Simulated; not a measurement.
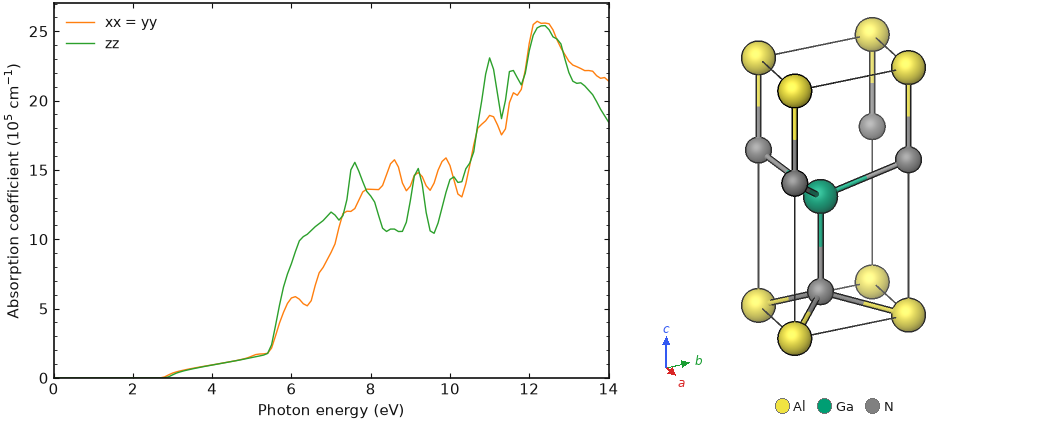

Optical absorption coefficient from interband transitions, 12×12×8 mesh, 0.1 eV broadening. The structure is drawn too.

Input of the run:

```
crystal:
  lattice:
    - [3.1467158757, 0.0, 0.0]
    - [-1.5733579378, 2.7251358868, 0.0]
    - [0.0, 0.0, 5.0963522763]
  atoms:
    - { symbol: Al, position: [0.0, 0.0, 0.9995482952] }
    - { symbol: Ga, position: [0.6666666667, 0.3333333333, 0.4972231671] }
    - { symbol: "N", position: [0.6666666667, 0.3333333333, 0.1125367472] }
    - { symbol: "N", position: [0.0, 0.0, 0.6270918004] }
basis:
  ecutwfc: 420
kpoints:
  mp_grid: { grid: [12, 12, 6] }
hamiltonian:
  xc: pbesol
scf:
  occupations: { method: gaussian, width: 0.01 }
  n_extra_bands: 16
output:
  eigenvalues: true
  optics: { e_range: [0, 14], sigma: 0.1, nscf_kmesh: { grid: [12, 12, 8] } }
checkpoint:
  read: start.run
  write: ck
  compress: false
  write_wavefunctions: false
  write_every: 100000
```

Run as:
```bash
dft run input.yaml --threads 1 --pin off --max-ram 3072MiB --backend cpu --events-out ev --progress --plain --runs-dir out
```

Q: Where does absorption set in?

A: The smallest direct gap is 2.82 eV; the absorption coefficient reaches a twentieth of its peak at about 4.7 eV, so absorption builds up slowly above the gap.

Q: Does it absorb visible light at this level?

A: It absorbs visible light at this level: direct transitions start within the visible range (semilocal gaps are too small, so the true onset lies higher).

Q: Where are the main peaks of the absorption coefficient?

A: The most prominent peaks of the absorption coefficient (xx = yy) lie at 9.9 eV (16) and 12.2 eV (26), heights in 10⁵ cm⁻¹. For zz they lie at 7.6 eV (16), 9.2 eV (15), 11.0 eV (23) and 12.4 eV (25).

Independent particles: no excitons or local fields.

Time and hardware: the PBEsol single point behind this (4 atoms in its input) took 52 s of wall time on one thread of Intel Xeon 6975P-C (Granite Rapids), with a peak memory of 0.99 GiB. The host was shared, so the time is rough. The program was a development build.
